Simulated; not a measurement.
**TiTe₂: geometry relaxation (part 2 of 2)**

Continued. System: TiTe₂ (3 atoms in the cell). Method: DFT r2SCAN, scalar-relativistic, plane waves, PAW, no spin polarisation; cutoff 500 eV, 12×12×8 k-mesh, Gaussian smearing of 0.1 eV. The structure derives from an entry of the Crystallography Open Database. It belongs to a series of runs on one base structure; here: volume × 1.03, shape and atoms relaxed.

Geometry of the input (Å; fractional positions):
```
3.8379  0.0000  0.0000
-1.9189  3.3237  0.0000
0.0000  0.0000  6.9664
Ti 0.0000  0.0000  0.0000
Te 0.6667  0.3333  0.2463
Te 0.3333  0.6667  0.7537
```

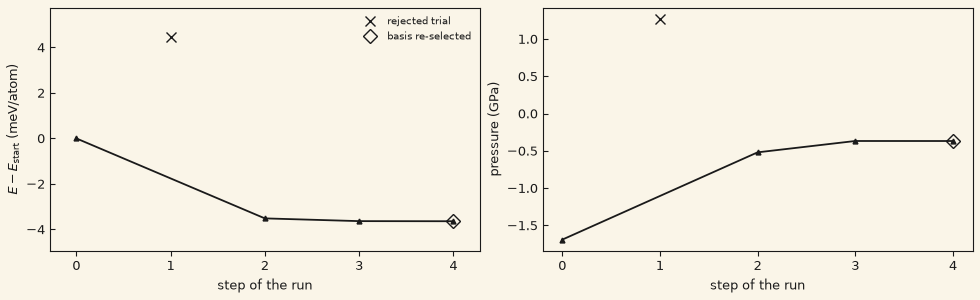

Progress of the relaxation, step by step (the first geometry is step 0 here and step 1 in the log).

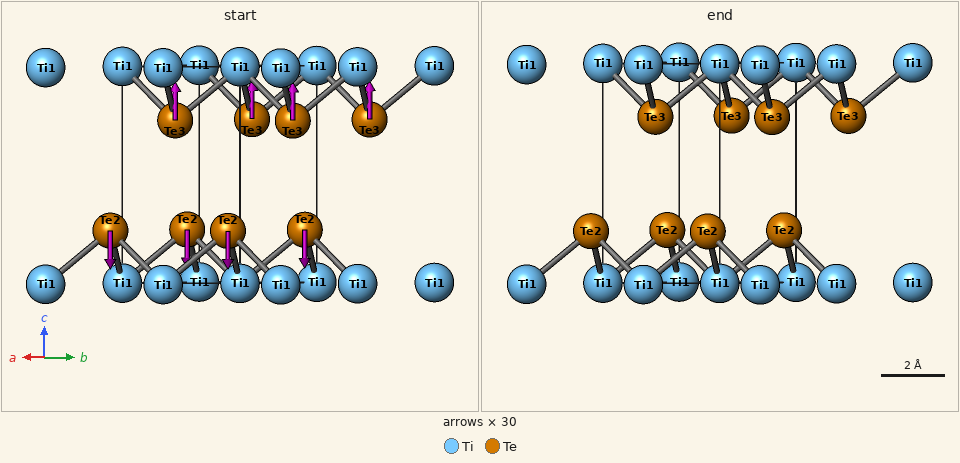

Before (left) and after (right) the relaxation, at one scale (ball-and-stick view of the cell of the calculation, repeated 2 × 2 × 1, seen at an oblique angle). The pink arrows give the displacements (without the part carried along by the change of the cell), magnified 30 times. The energy falls by 3.6 meV per atom in 3 geometry steps. The largest force component goes from 0.27 to 0.0076 eV/Å. The pressure goes from −1.69 to −0.37 GPa. The line search rejected the trial step at point 1 (counted from 0) and went back. The largest moves relative to the cell, 0.042 Å, are those of Te2 and Te3. Ti stays in place. The drawn cell changes at constant volume: a = b 3.838 → 3.812 Å (−0.7 %), c 6.966 → 7.062 Å (+1.4 %). Distances before and after: Ti1–Te2 2.803 → 2.779 Å. The space group stays P-3m1 (No. 164). A last SCF at the same geometry on a re-selected plane-wave basis shifts the energy by next to nothing (0.0 meV per atom). (Atoms are counted from 1 in the order of the input.)

```
basis re-selected at this cell: Δ(F+E_penalty+E_count) = -1.437e-5 eV, ΔP = -0.000 GPa vs the last step (what re-selecting the basis moved, of the pressure what is left beyond the Pulay correction that the steps carried, after the strain that the cell walked since its last selection, with what the two solves' SCF thresholds leave and, on support functions, any second-order correction that the steps lacked; it is no measure of the basis error at this ecutwfc). This SCF's stress stands 6.10e-2 GPa from its target on what of the cell is left free (relax.cell.stress_tol is 1.00e-1 GPa) and its largest allowed force component is 7.64e-3 eV/Å (relax.f_tol is 1.00e-2 eV/Å): within both
SCF converged after 6 iterations
Free energy (F): -16496.513729 eV
Harris-Foulkes:  -16496.513729 eV  (|F-HF|=3.64e-12)
Internal energy: -16496.507954 eV  (E = F + TS)
E sigma→0 (E₀):  -16496.510841 eV
Entropy (-TS):   -0.005775 eV (-1.925 meV/atom)
Fermi energy:    8.728835 eV
--- Per-component energies (eV) ---
  E_band       = -770.579010
  E_kinetic    = 631.716519
  E_local      = -4035.255561  (includes V_loc(G=0)·N_el)
  E_nonlocal   = -613.052394
  E_hartree    = 2271.273887
  E_xc         = -323.469487
  E_vxc        = -356.061788  (∫ρ·V_xc dr)
  E_paw        = -10429.719722  (= ΣΔE_a)
  E_vpaw       = -963.120836  (= ΣTr[D̂ρ^β])
  E_aug_tail   = 0.000009  (compensation charges beyond the density's cutoff)
  E_vtau       = 22.647248  (kinetic-family band-sum trace: ∫τ·v_τ [+ j·A + Jᵃ·Aᵃ] dr)
  E_ewald      = -3998.317458
  E_core_change = 0.316254  (= ΣΔE_core)
  E_smearing   = -0.005775  (= −TS)
  E_closure    = -0.000000  (closes the sum)
  Σ components = -16496.513729   (vs F -16496.513729, Δ=0.00e0)
--- Forces (eV/Å), atoms counted from 1 ---
  atom   1  Ti     0.00000000     0.00000000     0.00000000
  atom   2  Te     0.00000000    -0.00000000     0.00764359
  atom   3  Te     0.00000000     0.00000000    -0.00764359
  max |Σ_I F_I| component: 3.47e-18 eV/Å
--- Stress (GPa, compression-positive) ---
       -0.398238       0.000000      -0.000000
        0.000000      -0.398238       0.000000
       -0.000000       0.000000      -0.306663
  P = ⅓ Tr σ = -0.3677 GPa (-3.677 kbar)
--- Band table (eV; the first three rows and the last of 131) ---
  k-point 0: bands = ["-51.4338", "-28.6120", "-28.6120", "-28.6040", "-28.6040", "-28.5686", "-28.5686", "-28.5681", "-28.5681", "-28.5500", "-28.5486", "-26.6052", "-26.6052", "-26.5775", "-3.9283", "-2.7340", "3.7835", "6.7964", "6.7964", "8.4330", "9.0821", "9.0821", "9.2093", "9.5892", "9.5892", "11.9417", "11.9417"]
  k-point 1: bands = ["-51.4338", "-28.6120", "-28.6120", "-28.6039", "-28.6039", "-28.5687", "-28.5687", "-28.5680", "-28.5680", "-28.5499", "-28.5486", "-26.6052", "-26.6052", "-26.5775", "-3.9069", "-2.7720", "3.8946", "6.7996", "6.7996", "8.0827", "9.0817", "9.0817", "9.3719", "9.5729", "9.5729", "11.9653", "11.9653"]
  k-point 2: bands = ["-51.4338", "-28.6121", "-28.6121", "-28.6039", "-28.6039", "-28.5688", "-28.5688", "-28.5679", "-28.5679", "-28.5498", "-28.5488", "-26.6052", "-26.6052", "-26.5775", "-3.8492", "-2.8690", "4.2031", "6.8072", "6.8072", "7.4198", "9.0808", "9.0808", "9.5343", "9.5343", "9.5572", "12.0221", "12.0221"]
  k-point 130: bands = ["-51.4311", "-28.6100", "-28.6008", "-28.6008", "-28.5988", "-28.5735", "-28.5735", "-28.5706", "-28.5686", "-28.5438", "-28.5438", "-26.6365", "-26.6365", "-26.5520", "-1.9993", "-1.9993", "4.7216", "4.7444", "4.7444", "5.6734", "6.6869", "6.6869", "9.7550", "9.8420", "9.8420", "11.3695", "11.3695"]
--- Relaxed structure (4 steps of the walk, 3 accepted, 1 SCFs on fresh bases) ---
  F+E_penalty+E_count = -16496.51372863 eV   max|allowed force component| = 7.644e-3 eV/Å   (the final SCF, on the basis selected at the relaxed cell)
  cell:  # Å, volume = 88.8625 Å³
    - [3.81186561295963, -2.867191156845667e-11, 3.3566493615729806e-18]
    - [-1.905932806454984, 3.301172456649716, -8.39162340395065e-19]
    - [6.0928774190144744e-18, 1.7588622089502368e-18, 7.061752502802635]
  atoms:
    - { symbol: Ti, position: [2.211542153799996e-34, 3.666861495911233e-35, 3.7092061506874214e-68] }
    - { symbol: Te, position: [0.6666666666666665, 0.33333333333333337, 0.24036376012048977] }
    - { symbol: Te, position: [0.33333333333333326, 0.6666666666666666, 0.7596362398795103] }
```

**Trajectory as extended XYZ (Å, eV, eV/Å), 5 frames, from step=1 to step=5**
```
3
Lattice="3.8379 0.0000 0.0000 -1.9189 3.3237 0.0000 0.0000 0.0000 6.9664" Properties=species:S:1:pos:R:3:forces:R:3 step=1 energy=-16496.50280 pressure_GPa=-1.69
Ti    0.0000    0.0000    0.0000    0.0000   0.0000   0.0000
Te    1.9189    1.1079    1.7160    0.0000   0.0000  -0.2680
Te    0.0000    2.2158    5.2504    0.0000   0.0000   0.2680
3
Lattice="3.8234 0.0000 0.0000 -1.9117 3.3111 0.0000 0.0000 0.0000 7.0193" Properties=species:S:1:pos:R:3:forces:R:3 step=2 energy=-16496.48942 pressure_GPa=1.27 accepted=F
Ti    0.0000    0.0000    0.0000    0.0000   0.0000   0.0000
Te    1.9117    1.1037    1.6419    0.0000   0.0000   0.4693
Te    0.0000    2.2074    5.3774    0.0000   0.0000  -0.4693
3
Lattice="3.8198 0.0000 0.0000 -1.9099 3.3080 0.0000 0.0000 0.0000 7.0326" Properties=species:S:1:pos:R:3:forces:R:3 step=3 energy=-16496.51335 pressure_GPa=-0.52
Ti    0.0000    0.0000    0.0000    0.0000   0.0000   0.0000
Te    1.9099    1.1027    1.6953    0.0000   0.0000  -0.0081
Te    0.0000    2.2053    5.3373    0.0000   0.0000   0.0081
3
Lattice="3.8119 0.0000 0.0000 -1.9059 3.3012 0.0000 0.0000 0.0000 7.0618" Properties=species:S:1:pos:R:3:forces:R:3 step=4 energy=-16496.51371 pressure_GPa=-0.37
Ti    0.0000    0.0000    0.0000    0.0000   0.0000   0.0000
Te    1.9059    1.1004    1.6974    0.0000   0.0000   0.0076
Te    0.0000    2.2008    5.3644    0.0000   0.0000  -0.0076
3
Lattice="3.8119 0.0000 0.0000 -1.9059 3.3012 0.0000 0.0000 0.0000 7.0618" Properties=species:S:1:pos:R:3:forces:R:3 step=5 energy=-16496.51373 pressure_GPa=-0.37
Ti    0.0000    0.0000    0.0000    0.0000   0.0000   0.0000
Te    1.9059    1.1004    1.6974    0.0000   0.0000   0.0076
Te    0.0000    2.2008    5.3644    0.0000   0.0000  -0.0076
```

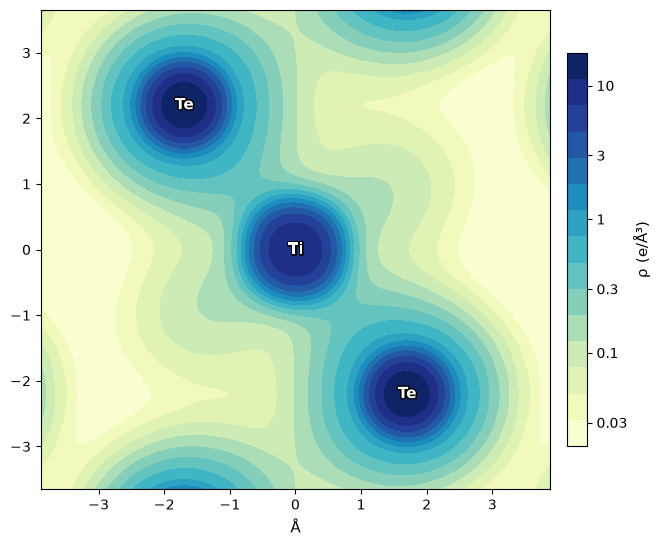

Valence pseudo-density on the (110) plane of the conventional cell. Ti–Te (2.78 Å): ρ is about 0.37 e/Å³ halfway. Away from the nuclei the density in this plane falls to 0.009 e/Å³ at its lowest. The plotted fields are those of the smooth pseudo-waves, so they aren't physical inside the PAW spheres.

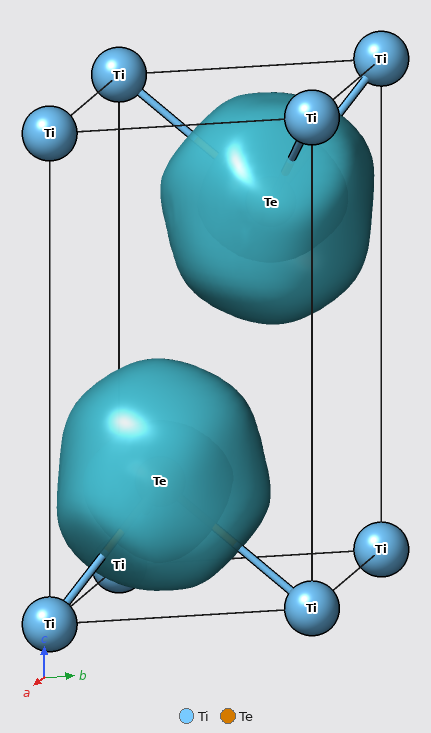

Isosurface of the ELF at 0.55 (cyan), seen slightly off an axis. Core shells and regions of very low density are left out. Sticks mark near contacts. The outline is the cell set on symmetry axes. Values along some short contacts: Ti–Te (2.78 Å): the ELF is about 0.65 at the midpoint.

**Results in brief**

```csv
quantity,value
outcome,converged
space group (tolerance 0.01 Å),P-3m1 (164)
electrons treated,44
free energy,−16496.5137 eV
Fermi energy,8.729 eV
gap on the k-point mesh,none (metallic)
pressure,−0.37 GPa
final volume,88.86 Å³
largest force (length of the vector) at the end,0.008 eV/Å
final cell,"a = 3.812 Å, b = 3.812 Å, c = 7.062 Å, α = 90.00°, β = 90.00°, γ = 120.00°"
wall time,3.2 min
peak memory,0.84 GiB
```

Hardware: one thread of Arm Neoverse V2. The host was shared, and the program was a development build.
